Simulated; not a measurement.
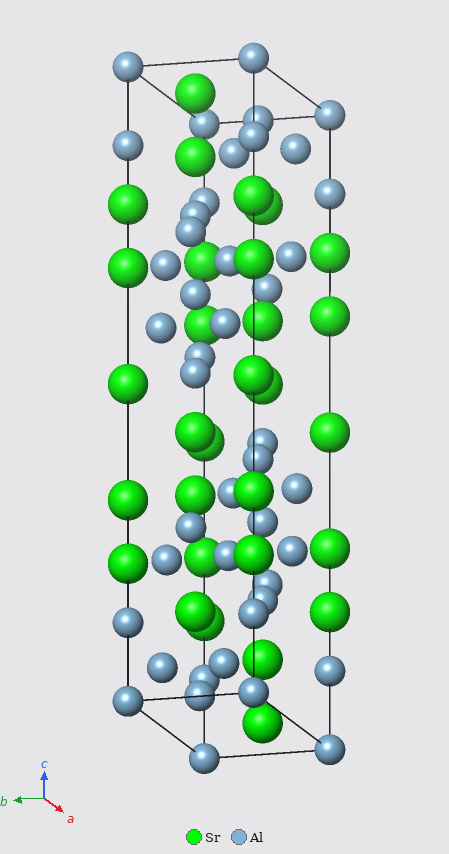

The crystal in a spheres-only representation, seen from a general direction. The conventional unit cell is drawn as a box. Cell: a = 5.854 Å, b = 5.854 Å, c = 35.624 Å, α = 90.00°, β = 90.00°, γ = 120.00°.

- It has the composition Sr$_{5}$Al$_{9}$.
- Space group: R-3m (No. 166). Lattice: rhombohedral (trigonal R).
- The cell comprises 3 formula units: 15 Sr, 27 Al.

The structure was taken from a structure listed in the Materials Project. Earlier steps of the study may have refined or changed the cell and positions. The program was used for an electronic-structure calculation on it.

The run behind this (14 atoms in its input) took 2.5 min of wall time on one thread of Intel Xeon Platinum 8259CL (Skylake/Cascade Lake). The host was shared, and the program was a development build.
